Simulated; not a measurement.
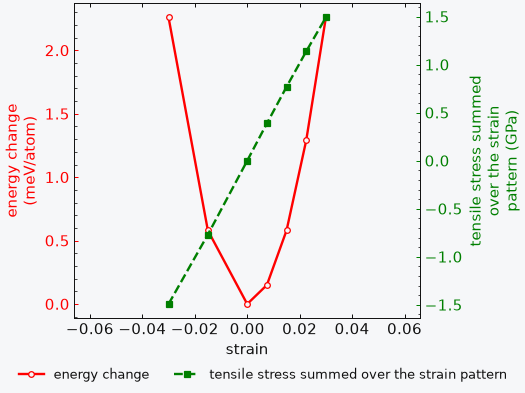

The figure shows the energy change and tensile stress summed over the strain pattern against strain for Al₂Cu, space group P4/mmm (No. 123).

Structure:
```yaml
crystal:
  lattice:
    - [4.08417, 0.00000, 0.00000]
    - [0.00000, 4.08417, 0.00000]
    - [0.00000, 0.00000, 2.84639]
  atoms:
    - { symbol: Al, position: [0.50000, 0.00000, 0.50000] }
    - { symbol: Al, position: [0.00000, 0.50000, 0.50000] }
    - { symbol: Cu, position: [0.00000, 0.00000, 0.00000] }
```

Method: homogeneous strain of a crystal along one Voigt pattern with engineering shear, fractional coordinates fixed, by plane-wave density functional theory with PAW datasets, free energies less that of the undisturbed cell; scalar-relativistic. Level: PBEsol, no spin polarisation.

- wave cutoff: 420 eV
- k mesh: 12×12×16
- occupations: Gaussian
- smearing width: 0.15 eV
- k shift: (0, 0, 0) (mesh steps)
- start: relaxed
- strain pattern: (0, 0, 0, 0, 0, 1) (xx yy zz yz xz xy with engineering shear)

The points at strain −0.045, −0.015, 0.03 and 0.06 follow from computed ones by symmetry.

The points at strain −0.0600, −0.0450, 0.0375, 0.0450, 0.0525 and 0.0600 are left out of the plot. What values does the calculation give there?

```json
{"strain": "-0.0600", "energy change (meV/atom)": "8.70", "tensile stress summed over the strain pattern (GPa)": "-2.806"}
{"strain": "-0.0450", "energy change (meV/atom)": "4.99", "tensile stress summed over the strain pattern (GPa)": "-2.164"}
{"strain": "0.0375", "energy change (meV/atom)": "3.50", "tensile stress summed over the strain pattern (GPa)": "1.833"}
{"strain": "0.0450", "energy change (meV/atom)": "4.99", "tensile stress summed over the strain pattern (GPa)": "2.164"}
{"strain": "0.0525", "energy change (meV/atom)": "6.72", "tensile stress summed over the strain pattern (GPa)": "2.487"}
{"strain": "0.0600", "energy change (meV/atom)": "8.70", "tensile stress summed over the strain pattern (GPa)": "2.806"}
```

Cost: 9 of the runs behind this (PBEsol single point; inputs of 3 atoms) took 14 to 16 s of wall time each (median 16 s), on one thread of Arm Neoverse V2. Launch command: `dft run input.yaml --threads 1 --pin off --max-ram 2560MiB --backend cpu --events-out ev --progress --plain --runs-dir out`. The hosts were shared, and the program was a development build.
